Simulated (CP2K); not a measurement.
Run report: YBrO, single-point calculation

YBrO (P4/nmm, 6 atoms in the cell), computed with DFT, PBE, Gaussian and plane waves, basis SZV-MOLOPT-SR-GTH, GTH potentials (CP2K 2026.2).

The structure derives from a Materials Project entry. The geometry comes from this level: r2scan-rvv10 (a point of a series of volumes). It belongs to a series of runs on one base structure; here: volume -6%.

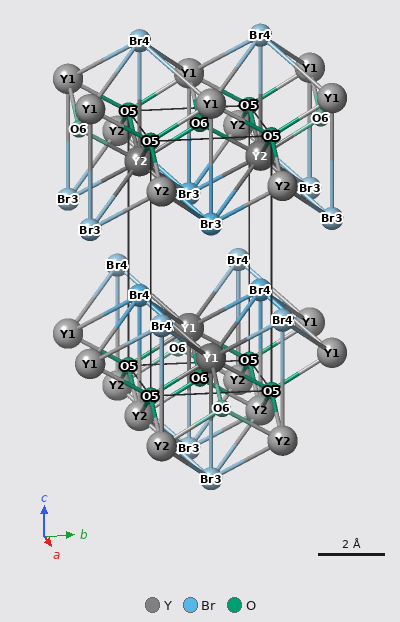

*The structure as given in the input (ball-and-stick view of the cell of the calculation, seen slightly off an axis; neighbours outside the cell are drawn fainter; atoms are numbered from 1 in the order of the input). An atom can appear more than once, as a periodic image.*

### Input
```
&GLOBAL
 PROJECT run
 RUN_TYPE ENERGY_FORCE
 PRINT_LEVEL LOW
&END GLOBAL
&FORCE_EVAL
 METHOD QS
 STRESS_TENSOR ANALYTICAL
 &DFT
  BASIS_SET_FILE_NAME BASIS_MOLOPT
  POTENTIAL_FILE_NAME GTH_POTENTIALS
  &QS
   EXTRAPOLATION USE_GUESS
  &END QS
  &MGRID
   CUTOFF 500
   REL_CUTOFF 50
  &END MGRID
  &XC
   &XC_FUNCTIONAL PBE
   &END XC_FUNCTIONAL
  &END XC
  &KPOINTS
   SCHEME MONKHORST-PACK 5 5 3
   SYMMETRY F
   FULL_GRID F
  &END KPOINTS
  &SCF
   ADDED_MOS 12
   EPS_SCF 1e-6
   MAX_SCF 80
   &DIAGONALIZATION
   &END DIAGONALIZATION
   &MIXING
    METHOD BROYDEN_MIXING
    ALPHA 0.3
   &END MIXING
   &SMEAR
    METHOD FERMI_DIRAC
    ELECTRONIC_TEMPERATURE [K] 232
   &END SMEAR
   &PRINT
    &ITERATION_INFO
    &END ITERATION_INFO
   &END PRINT
  &END SCF
 &END DFT
 &SUBSYS
  &CELL
   A 3.75482510 0.00000000 0.00000000
   B -0.00000000 3.75482510 0.00000000
   C 0.00000000 0.00000000 8.03828141
  &END CELL
  &COORD
   SCALED
   Y -0.00000000 0.50000000 0.13719094
   Y 0.50000000 0.00000000 0.86280906
   Br 0.00000000 0.50000000 0.66455070
   Br 0.50000000 0.00000000 0.33544930
   O 0.00000000 0.00000000 -0.00000000
   O 0.50000000 0.50000000 -0.00000000
  &END COORD
  &KIND Y
   BASIS_SET SZV-MOLOPT-SR-GTH
   POTENTIAL GTH-PBE
  &END KIND
  &KIND Br
   BASIS_SET SZV-MOLOPT-SR-GTH
   POTENTIAL GTH-PBE
  &END KIND
  &KIND O
   BASIS_SET SZV-MOLOPT-SR-GTH
   POTENTIAL GTH-PBE
  &END KIND
 &END SUBSYS
 &PRINT
  &STRESS_TENSOR
  &END STRESS_TENSOR
  &FORCES
  &END FORCES
 &END PRINT
&END FORCE_EVAL
```

Machine: 2 threads of Arm Neoverse V1, 24 GiB of memory available, shared host.

Run as:
```bash
cp2k.psmp -i run.inp
```

### What the program printed
```
lc59tb

 CP2K| version string:                                       CP2K version 2026.2
 CP2K|            -lib tblite libvori libbqb
 CP2K| Input file name                                                   run.inp

 GLOBAL| Force Environment number                                              1
 GLOBAL| Cholesky decomposition library                                ScaLAPACK
 GLOBAL| Direct generalized diagonalization requested                          F
 GLOBAL| Matrix multiplication library                                 ScaLAPACK

 GENERATE|  Preliminary Number of Bonds generated:                             0
 GENERATE|  Achieved consistency in connectivity generation.

 *******************************************************************************
 *******************************************************************************
 **                                                                           **
 **     #####                         ##              ##                      **
 **    ##   ##            ##          ##              ##                      **
 **   ##     ##                       ##            ######                    **
 **   ##     ##  ##   ##  ##   #####  ##  ##   ####   ##    #####    #####    **
 **   ##     ##  ##   ##  ##  ##      ## ##   ##      ##   ##   ##  ##   ##   **
 **   ##  ## ##  ##   ##  ##  ##      ####     ###    ##   ######   ######    **
 **    ##  ###   ##   ##  ##  ##      ## ##      ##   ##   ##       ##        **
 **     #######   #####   ##   #####  ##  ##  ####    ##    #####   ##        **
 **           ##                                                    ##        **
 **                                                                           **
 **                                                ... make the atoms dance   **
 **                                                                           **
 **                      J. Chem. Phys. 152, 194103 (2020)                    **
 **                                                                           **
 *******************************************************************************

 TOTAL NUMBERS AND MAXIMUM NUMBERS

  Total number of            - Atomic kinds:                                   3
                             - Atoms:                                          6
                             - Shell sets:                                     6
                             - Shells:                                        16
                             - Primitive Cartesian functions:                 32
                             - Cartesian basis functions:                     38
                             - Spherical basis functions:                     36

  Maximum angular momentum of- Orbital basis functions:                        2
                             - Local part of the GTH pseudopotential:          2
                             - Non-local part of the GTH pseudopotential:      4

 SCF PARAMETERS         Density guess:                                    ATOMIC
                        --------------------------------------------------------
                        max_scf:                                              80
                        max_scf_history:                                       0
                        max_diis:                                              4
                        --------------------------------------------------------
                        eps_scf:                                        1.00E-06
                        eps_scf_history:                                0.00E+00
                        eps_diis:                                       1.00E-01
                        eps_eigval:                                     1.00E-05
                        --------------------------------------------------------
                        level_shift [a.u.]:                             0.000000
                        added MOs                                        12    0
                        --------------------------------------------------------
                        Mixing method:                            BROYDEN_MIXING
                                                charge density mixing in g-space
                        --------------------------------------------------------
                        Smear method:                                FERMI_DIRAC
                        Electronic temperature [K]:                        232.0
                        Electronic temperature [a.u.]:                  7.35E-04
                        Accuracy threshold:                             1.00E-10
                        --------------------------------------------------------
                        No outer SCF

 Extrapolation method: initial_guess

 Number of electrons:                                                         48
 Number of occupied orbitals:                                                 24
 Number of molecular orbitals:                                                36

 Number of orbital functions:                                                 36
 Number of independent orbital functions:                                     36

 SCF WAVEFUNCTION OPTIMIZATION

  ------------------------------------------------------------------------------
     1 NoMix/Diag. 0.30E+00    0.5     1.81713074      -136.5522503886 -1.37E+02
     2 Broy./Diag. 0.30E+00    0.6     0.22455870      -131.9815883807  4.57E+00
     3 Broy./Diag. 0.30E+00    0.6     0.15593811      -134.7046040042 -2.72E+00
     4 Broy./Diag. 0.30E+00    0.6     0.09156665      -135.7226206251 -1.02E+00
     5 Broy./Diag. 0.30E+00    0.6     0.06981608      -135.3744873532  3.48E-01
     6 Broy./Diag. 0.30E+00    0.6     0.01148914      -135.9059220840 -5.31E-01
     7 Broy./Diag. 0.30E+00    0.6     0.00212913      -135.8287085923  7.72E-02
     8 Broy./Diag. 0.30E+00    0.6     0.00040030      -135.8433421083 -1.46E-02
     9 Broy./Diag. 0.30E+00    0.6     0.00012768      -135.8430425661  3.00E-04
    10 Broy./Diag. 0.30E+00    0.6     0.00001914      -135.8440799572 -1.04E-03
    11 Broy./Diag. 0.30E+00    0.6     0.00002037      -135.8437355734  3.44E-04
    12 Broy./Diag. 0.30E+00    0.6     0.00000846      -135.8436844731  5.11E-05
    13 Broy./Diag. 0.30E+00    0.6     0.00000811      -135.8435736023  1.11E-04
    14 Broy./Diag. 0.30E+00    0.6     0.00000355      -135.8435406371  3.30E-05
    15 Broy./Diag. 0.30E+00    0.6     0.00000088      -135.8435331254  7.51E-06

  *** SCF run converged in    15 steps ***

  Electronic density on regular grids:        -47.9999999996        0.0000000004
  Core density on regular grids:               47.9999999958       -0.0000000042
  Total charge density on r-space grids:       -0.0000000038
  Total charge density g-space grids:          -0.0000000038

  Overlap energy of the core charge distribution:               0.00000000000173
  Self energy of the core charge distribution:               -282.06286620731686
  Core Hamiltonian energy:                                     70.26057574429439
  Hartree energy:                                              99.00290546294029
  Exchange-correlation energy:                                -23.04414812533949
  Electronic entropic energy:                                  -0.00000000000000
  Fermi energy:                                                 0.26631251121576

  Total energy:                                              -135.84353312541998
  Total energy (extrapolated to T->0):                       -135.84353312541998

 ENERGY| Total FORCE_EVAL ( QS ) energy [hartree]           -135.843529483680726

 FORCES| Atomic forces [hartree/bohr]
 FORCES|   Atom     x               y               z               |f|
 FORCES|      1 -1.35119062E-11 -1.41266515E-11  3.73534141E-02   3.73534141E-02
 FORCES|      2 -5.20411187E-11 -5.13562271E-11 -3.73534376E-02   3.73534376E-02
 FORCES|      3  1.63071329E-10  1.61362890E-10 -1.20320618E-03   1.20320618E-03
 FORCES|      4  1.62519146E-10  1.64189592E-10  1.20322055E-03   1.20322055E-03
 FORCES|      5  1.17546455E-09  6.03145409E-10  2.02370197E-09   2.41678938E-09
 FORCES|      6  6.01535514E-10  1.17327408E-09  8.26183028E-09   8.36637656E-09
 FORCES| Sum     2.03703751E-09  2.03648909E-09  1.12616740E-09
 FORCES| Total atomic force                                       3.09274355E-09

 STRESS| Analytical stress tensor [bar]
 STRESS|                        x                   y                   z
 STRESS|      x        1.17639966337E+05   4.75982276462E-04   5.01456337649E-04
 STRESS|      y        4.75982276462E-04   1.17639964410E+05   5.05597981406E-04
 STRESS|      z        5.01456337649E-04   5.05597981406E-04   9.97774047109E+04
 STRESS| 1/3 Trace                                             1.11685778486E+05
 STRESS| Determinant                                           1.38083561316E+15

 STRESS| Eigenvectors and eigenvalues of the analytical stress tensor [bar]
 STRESS|                        1                   2                   3
 STRESS| Eigenvalues   9.97774047109E+04   1.17639964299E+05   1.17639966448E+05
 STRESS|      x          -0.000000028073     -0.227442061315      0.973791614641
 STRESS|      y          -0.000000028305      0.973791614641      0.227442061315
 STRESS|      z           1.000000000000      0.000000021178      0.000000033775
```

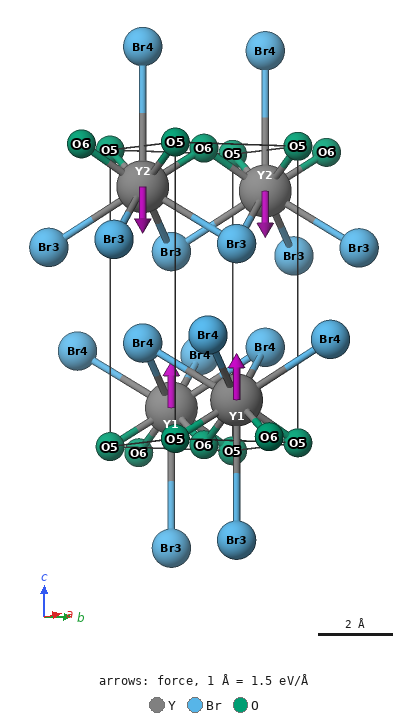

*Forces on the atoms as pink arrows (ball-and-stick view of the cell of the calculation, seen at an oblique angle; bonded neighbours outside the cell are drawn too; atoms are numbered from 1 in the order of the input); the smallest are left out.*

The largest act on Y1, Y2 (1.92 eV/Å). The geometry is not a stationary point of this energy.

### Results in brief

| quantity | value |
| --- | --- |
| outcome | converged |
| space group (tolerance 0.01 Å) | P4/nmm (129) |
| free energy | −3696.4907 eV |
| pressure | 11.17 GPa |
| largest force (length of the vector) | 1.921 eV/Å |
| wall time | 11 s (CPU time 20 s) |
| peak memory | 0.35 GiB |

### Notes

The cell is under a pressure of 11.2 GPa at this level, so it is not at its volume of zero pressure.
